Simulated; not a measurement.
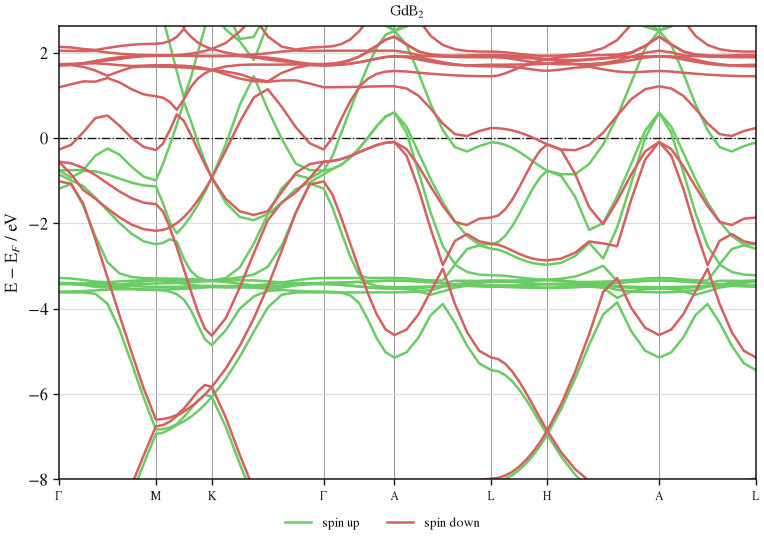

Band structure. Energies are counted from the Fermi level. The path runs straight from each named point to the next.

> Which Bravais lattice do the labels of the path belong to?

A hexagonal (primitive) lattice: the path Γ–M–K–Γ–A–L–H–A–L runs through the special points of its Brillouin zone.

System: GdB$_{2}$, space group P6/mmm, 3 atoms in the cell.

DFT, PBE, all-electron PAW with datasets made for the crystal, scalar-relativistic, spin-polarised, 13×13×9 k mesh, 300 eV cutoff, Fermi-Dirac smearing of 0.08 eV.

> Does this material conduct, going by its bands?

A metal: 3 spin-up and 1 spin-down bands cross the Fermi level along this path.

> Which levels at A lie nearest to the Fermi level?

At A the nearest levels lie 0.09 eV below and 0.60 eV above the Fermi level.

The open f shell can settle in other states than this one. Spin-orbit coupling is left out, which matters for Gd.

The run behind this (3 atoms in its input) took 55 s of wall time on one thread (processor not recorded). The program was a development build.
